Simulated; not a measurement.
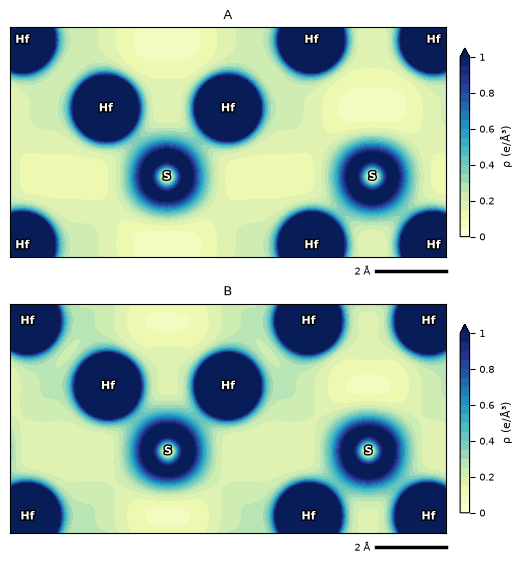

Hf2S. The valence electron density of two cells that differ in size and shape, on the (110) plane of each (indices in the axes of the calculation cell), at one length scale and on one colour scale: A has 19.4 Å³ an atom and B 17.2.

Theory: DFT PBEsol, scalar-relativistic, plane waves, PAW.

The density is the valence pseudo-density of a PAW calculation; it isn't the true density close to the nuclei.

**What does the compression do to the bonding and the properties?**

From the larger cell to the smaller, the shortest Hf–Hf contact goes from 3.08 to 2.96 Å, and the density at its midpoint from 0.21 to 0.24 e/Å³; Hf–S goes from 2.62 to 2.53 Å, and the density at its midpoint from 0.36 to 0.43 e/Å³; the pressure goes from −3.9 to 16 GPa.

Time and hardware: of two timed runs behind this (PBEsol fixed-volume relaxation; inputs of 6 atoms), the shorter needed 1.9 min of wall time and the longer 2.3 min, on one thread of Arm Neoverse V2. The hosts were shared, and the program was a development build.
